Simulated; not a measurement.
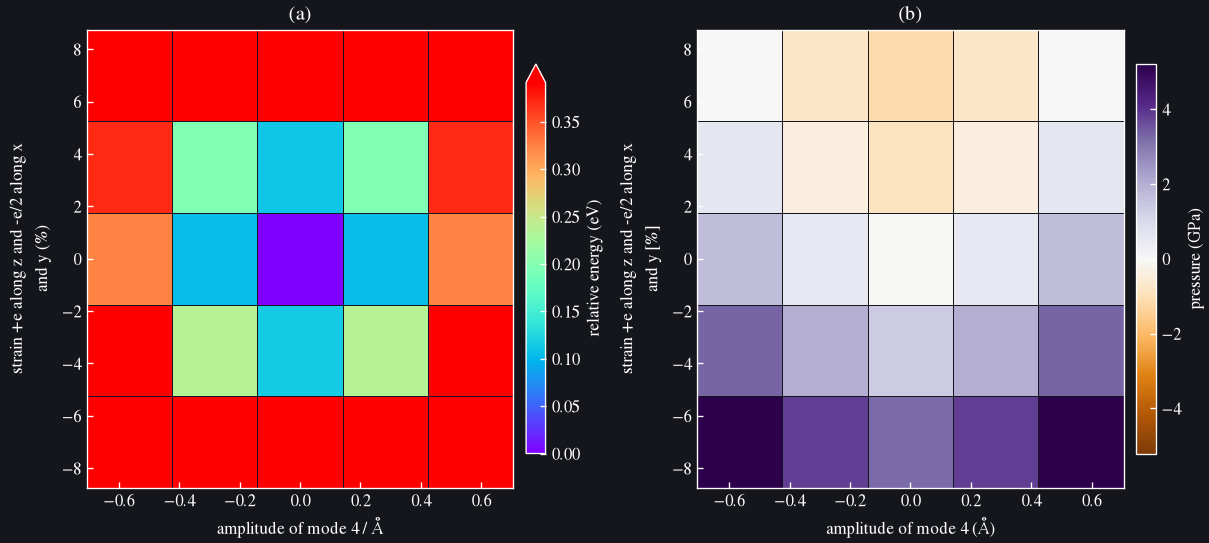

MoSe₂ (P-3m1, No. 164; 6 atoms in the cell). The energy is mapped over a normal mode and a strain (zone-centre modes of the 6-atom cell of this scan) (x along [1 0 0], y along [1 2 0], z along [0 0 1] of the conventional cell). First axis: amplitude of mode 4 (39 cm⁻¹), largest displacement in the unstrained cell. Second axis: strain +e along z and -e/2 along x and y. Nothing is relaxed (the pattern is fixed in fractional coordinates). The scan uses a 5 × 5 grid; 15 points were computed and 10 follow by symmetry. Points are written as (first, second). Energies are in eV per cell, from the lowest grid point. The band gap closes in part of the range. These are results of an electronic-structure code, DFT PBEsol+D3(BJ), scalar-relativistic, plane waves, PAW, not measurements. Settings: cutoff 420 eV, k-mesh 9×9×4 in the order of the run's cell vectors, gaussian smearing 0.05 eV, no spin polarisation.

Panel (a) is the energy; panel (b) is the computed pressure, in GPa.

The picture shows one coloured cell a grid point, one colour for all values above the top of the scale.

**How does the pressure vary over the map, and what is it at the lowest grid point?**

It runs from −1.2 GPa at (0.000 Å, 7.0 %) to 5.2 GPa at (−0.565 Å, −7.0 %). At the lowest grid point, (0.000 Å, 0.0 %), it is 0.0 GPa.

```csv
"second ↓, first →",−0.565,−0.282,0.000,0.282,0.565
7.0,0.0,−0.8,−1.2,−0.8,0.0
3.5,0.6,−0.4,−0.9,−0.4,0.6
0.0,1.7,0.5,0.0,0.5,1.7
−3.5,3.3,2.0,1.4,2.0,3.3
−7.0,5.2,3.9,3.2,3.9,5.2
```

PAW datasets: the set soft_1.

The run behind this (6 atoms in its input) needed 12 min on 2 threads of Arm Neoverse N1. Command: `dft run input.yaml --threads 2 --pin off --max-ram 4096MiB --backend cpu --events-out ev --progress --plain --runs-dir out`. The host was shared with other jobs. The program was a development build.
